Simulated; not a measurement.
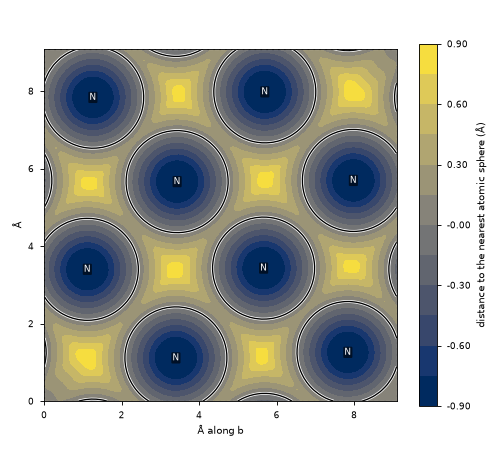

Map of the distance to the nearest atomic sphere in YGa15N16 (I-43m), computed on the section x = 0.126 (parallel to b and c; the dashed line is one cell). The black line marks the spheres' surfaces; positive values are empty space; unlabelled circles belong to atoms above or below the section.

The atoms' radii are Shannon crystal radii (six-coordinate where tabulated): Y 1.04 Å, Ga 0.76 Å, N 1.32 Å.

Origin of the cell: the end point of a relaxation in a fixed cell with the program, DFT PBE, scalar-relativistic, plane waves, PAW.

```
CELL_PARAMETERS angstrom
9.09695 0.00000 0.00000
0.00000 9.09695 0.00000
0.00000 0.00000 9.09695
ATOMIC_POSITIONS crystal
Y 0.50000 0.50000 0.50000
Ga 0.25367 0.25367 0.99834
Ga 0.50000 0.50000 0.00000
Ga 0.00000 0.50000 0.00000
Ga 0.24633 0.50166 0.75367
Ga 0.49834 0.75367 0.75367
Ga 0.74633 0.99834 0.74633
Ga 0.00166 0.25367 0.74633
Ga 0.74633 0.74633 0.99834
Ga 0.75367 0.50166 0.24633
Ga 0.50166 0.24633 0.75367
Ga 0.75367 0.24633 0.50166
Ga 0.50000 0.00000 0.00000
Ga 0.74633 0.25367 0.00166
Ga 0.75367 0.49834 0.75367
Ga 0.49834 0.24633 0.24633
N 0.86161 0.13839 0.13839
N 0.62265 0.87391 0.62265
N 0.37735 0.62265 0.12609
N 0.87735 0.62609 0.12265
N 0.12265 0.62609 0.87735
N 0.37391 0.87735 0.87735
N 0.62609 0.12265 0.87735
N 0.87735 0.37391 0.87735
N 0.62609 0.87735 0.12265
N 0.63839 0.63839 0.36161
N 0.37735 0.37735 0.87391
N 0.63839 0.36161 0.63839
N 0.37391 0.12265 0.12265
N 0.62265 0.37735 0.12609
N 0.62265 0.62265 0.87391
N 0.36161 0.36161 0.36161
Y 0.00000 0.00000 0.00000
Ga 0.75367 0.75367 0.49834
Ga 0.00000 0.00000 0.50000
Ga 0.50000 0.00000 0.50000
Ga 0.74633 0.00166 0.25367
Ga 0.99834 0.25367 0.25367
Ga 0.24633 0.49834 0.24633
Ga 0.50166 0.75367 0.24633
Ga 0.24633 0.24633 0.49834
Ga 0.25367 0.00166 0.74633
Ga 0.00166 0.74633 0.25367
Ga 0.25367 0.74633 0.00166
Ga 0.00000 0.50000 0.50000
Ga 0.24633 0.75367 0.50166
Ga 0.25367 0.99834 0.25367
Ga 0.99834 0.74633 0.74633
N 0.36161 0.63839 0.63839
N 0.12265 0.37391 0.12265
N 0.87735 0.12265 0.62609
N 0.37735 0.12609 0.62265
N 0.62265 0.12609 0.37735
N 0.87391 0.37735 0.37735
N 0.12609 0.62265 0.37735
N 0.37735 0.87391 0.37735
N 0.12609 0.37735 0.62265
N 0.13839 0.13839 0.86161
N 0.87735 0.87735 0.37391
N 0.13839 0.86161 0.13839
N 0.87391 0.62265 0.62265
N 0.12265 0.87735 0.62609
N 0.12265 0.12265 0.37391
N 0.86161 0.86161 0.86161
```

**Where is the largest hole in this section, and how large is it?**

At 0.126, 0.126, 0.126 (fractional), where the distance reaches 0.94 Å; it is enclosed by 6 N + 1 Y (then 3 Ga). It is the largest hole of the crystal.

**How much of the crystal lies outside the spheres?**

About 51 % of the cell's volume, and 48 % of this section's area.

**What can pass through?**

The largest sphere that fits anywhere has a diameter of 1.88 Å; the largest that can travel through the crystal, about 1.1 Å.

Time and hardware: the PBE relaxation behind this (32 atoms in its input) took 20 s of wall time on 4 threads of Arm Neoverse V1, with a peak memory of 1.2 GiB. Launch command: `dft run input.yaml --threads 4 --pin off --max-ram 8192MiB --backend cpu --events-out ev --progress --plain --runs-dir out`. The host was shared, and the program was a development build.
